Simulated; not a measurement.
Read the following structure.

```cif
data_structure
_symmetry_space_group_name_H-M 'P 1'
_symmetry_Int_Tables_number 1
_cell_length_a 3.9710
_cell_length_b 3.9710
_cell_length_c 8.7290
_cell_angle_alpha 90.000
_cell_angle_beta 90.000
_cell_angle_gamma 90.000
_cell_volume 137.65
loop_
_atom_site_label
_atom_site_type_symbol
_atom_site_fract_x
_atom_site_fract_y
_atom_site_fract_z
_atom_site_occupancy
Zr1 Zr 0.00000 0.00000 0.00000 1
Ga1 Ga 0.50000 0.50000 0.00000 1
Ga2 Ga 0.00000 0.50000 0.25000 1
Ga3 Ga 0.50000 0.00000 0.25000 1
Zr2 Zr 0.50000 0.50000 0.50000 1
Ga4 Ga 0.00000 0.00000 0.50000 1
Ga5 Ga 0.50000 0.00000 0.75000 1
Ga6 Ga 0.00000 0.50000 0.75000 1
```

> Characterise the structure given above.

Chemical formula ZrGa₃. It belongs to space group I4/mmm (No. 139) and has a body-centred tetragonal lattice. One cell contains 2 Zr, 6 Ga, 8 atoms in all. Within bonding distance, the neighbour counts come to Zr 12 and Ga 12.

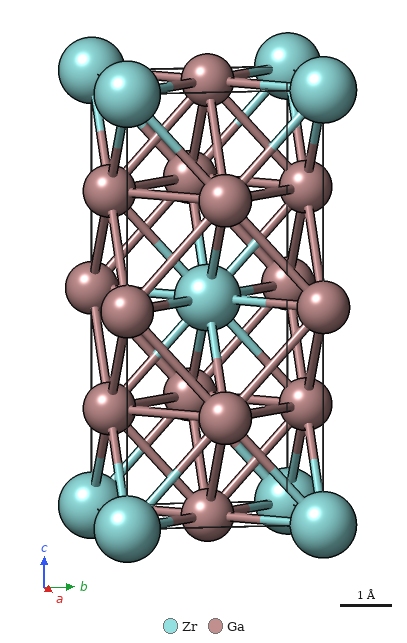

Shown here is a ball-and-stick view of the crystal, taken slightly off an axis. The box is the conventional unit cell; atoms on or close to its faces, edges and corners are drawn wherever they repeat. Colours: zirconium light teal, gallium pink.

Provenance: a structure as deposited in the Crystallography Open Database. Earlier steps of the study may have refined or changed the cell and positions. A calculation with the program used it as input.

Timing: the run behind this (4 atoms in its input) took 92 s (wall time) on one thread (processor not recorded). The program was a development build.
